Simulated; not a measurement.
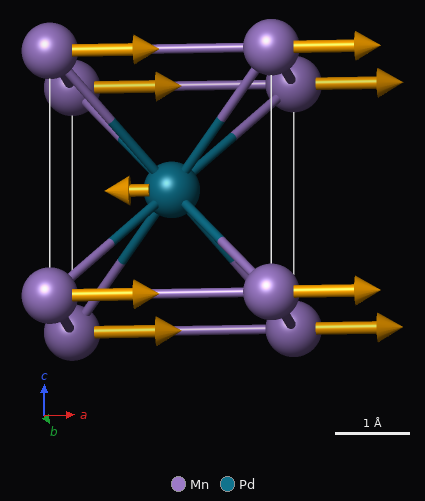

Phonons of a crystal of MnPd, space group P4/mmm (No. 123), at the zone centre. The optical levels lie at 184 (×2), 206 cm⁻¹. One mode is drawn. The orange arrows are the displacements of the atoms (eigenvector over the root of the mass), of arbitrary overall length and sign. Style: ball-and-stick. Shown: the cell of the calculation, from a free direction.

Level of theory: DFT PBE, scalar-relativistic, plane waves, PAW. Settings: plane-wave cutoff 420 eV; k-point mesh 20 × 20 × 16; occupations gaussian; smearing width 0.2 eV; collinear spin.

The frequencies depend somewhat on the k-mesh and the smearing.

Question: To which level does it belong?

Answer: The level at 184 cm⁻¹. This is the E_u mode (doubly degenerate; one member of the set is drawn), the lowest optical level, infrared-active by symmetry. The Mn sublattice moves against the Pd sublattice, along a; the kinetic energy is shared as Mn 66 %, Pd 34 %. In this calculation the crystal has no gap, so free carriers would screen its infrared response.

The PBE phonon run behind this took 17 min (wall time) on one thread of Arm Neoverse V2, with a peak memory of 2.3 GiB. Launch command: `dft run input.yaml --threads 1 --pin off --max-ram 2560MiB --backend cpu --events-out ev --progress --plain --runs-dir out`. The host was shared, and the program was a development build.
